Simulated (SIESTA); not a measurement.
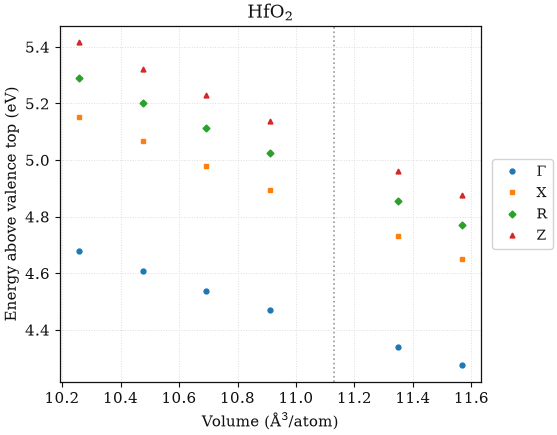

Lowest conduction level at each named k point, counted from the valence-band top at Z. One run is left out (dotted line).

System: HfO₂, space group P4_2/nmc, 6 atoms in the cell. The cell is scaled at fixed shape and fractional positions. At 10.91 Å³/atom, a = 3.558 Å, c = 5.172 Å (tetragonal axes). SIESTA 5.4.2; PBEsol with D3(BJ) dispersion, PseudoDojo 0.4 standard (PBEsol files), DZP (energy shift 0.002 Ry) basis, no spin polarisation, no spin-orbit coupling, 6×6×4 k mesh, Fermi-Dirac smearing of 0.05 eV.

| volume | Γ (eV) | X (eV) | R (eV) | Z (eV) |
| --- | --- | --- | --- | --- |
| 10.26 Å³/atom | 4.68 | 5.15 | 5.29 | 5.42 |
| 10.48 Å³/atom | 4.61 | 5.07 | 5.20 | 5.32 |
| 10.69 Å³/atom | 4.54 | 4.98 | 5.11 | 5.23 |
| 10.91 Å³/atom | 4.47 | 4.90 | 5.02 | 5.14 |
| 11.35 Å³/atom | 4.34 | 4.73 | 4.85 | 4.96 |
| 11.57 Å³/atom | 4.27 | 4.65 | 4.77 | 4.88 |

Estimate the values at 11.13 Å³/atom.

Fits through the other points against the logarithm of the volume give 4.40 eV at Γ, 4.81 eV at X, 4.94 eV at R and 5.05 eV at Z (straight lines). The run itself gives 4.40, 4.81, 4.94 and 5.05 eV, within 0.01 eV of the estimates.

The basis of atomic orbitals isn't converged, which shifts gaps and empty levels. Spin-orbit coupling is left out, which matters for Hf. LDA, GGA and most meta-GGA functionals understate gaps. The usual form of HfO2 is monoclinic.

Time and hardware: 7 timed runs behind this (PBEsol+D3(BJ) single point; inputs of 6 atoms) needed 2 to 2.4 min of wall time each (median 2.2 min), on one thread of Intel Xeon Platinum 8375C (Ice Lake). Launch command of the longest: `siesta HfO2.fdf > HfO2.out 2>&1`. The hosts were shared, so the times are rough.
